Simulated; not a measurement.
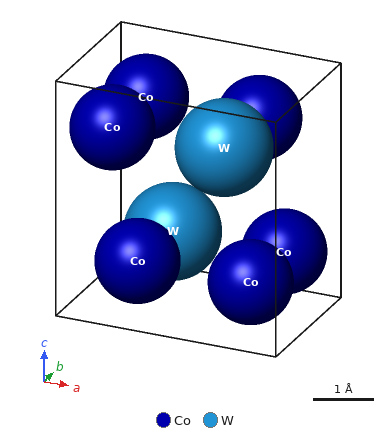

Spheres-only drawing of the structure, looking slightly off an axis. The wireframe shows the conventional unit cell. Cell: a = 5.05 Å, b = 5.05 Å, c = 4.05 Å, α = 90.00°, β = 90.00°, γ = 120.00°.

It derives from a structure as deposited in the Crystallography Open Database. Earlier steps of the study, as a rule a relaxation of our own, may have changed the cell and positions, so they can lie some per cent off the listed ones. The program was used for an electronic-structure calculation on it.

### What structure is drawn here?

Formula: Co3W. Its lattice is primitive hexagonal, its space group P6_3/mmc (No. 194). The cell holds 8 atoms (6 Co, 2 W), Z = 2. The Co atoms are each bonded to eight Co and four W in a distorted anticuboctahedral arrangement (about 2.4 to 2.6 Å to Co, 2.5 Å to W). About every W there are twelve Co in an anticuboctahedral arrangement at about 2.5 Å. Some metal-metal contacts may not be counted.

Level of theory and settings: unnamed code, DFT PBEsol, scalar-relativistic, plane waves, PAW, plane-wave cutoff 420 eV, 12×12×10 k-mesh, Gaussian smearing of 0.1 eV, collinear spins.

### Which atoms carry magnetic moments in this run, and how do they order?

The state reached has parallel main moments. Sizes: Co 0.3 μB; net moment 1.5 μB in the run's cell of 8 atoms.

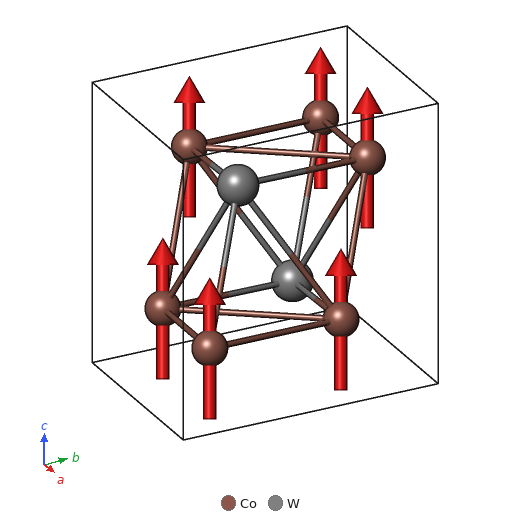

Site moments above 0.25 μB as arrows, small induced ones on non-metal atoms left out (red along the largest or up, blue against, purple across). The run's cell of 8 atoms is drawn.

### Is the electronic structure metallic or gapped?

No gap: in this calculation bands cross the Fermi level.

### Give the Bader charge of each element.

Co -0.25 e; W +0.74 e.

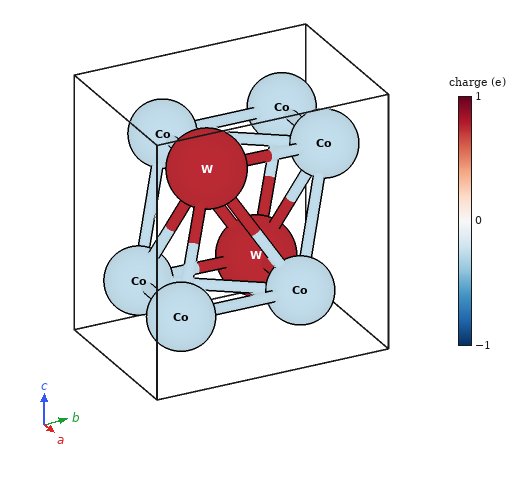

The atoms coloured by those charges. The run's cell of 8 atoms is drawn.

### Has the structure come to rest?

Yes. All forces vanish to within 0.01 eV/Å. The pressure is 0.0 GPa, close to zero.

Timing: the run behind this (8 atoms in its input, 3 SCF iterations) took 2.1 min of wall time on 2 threads of AMD EPYC 9R45 (Zen 5), with a peak memory of 2 GiB. Launch command: `dft run input.yaml --threads 2 --pin off --max-ram 5120MiB --backend cpu --events-out ev --progress --plain --runs-dir out`. The host was shared with other jobs. The program was a development build.
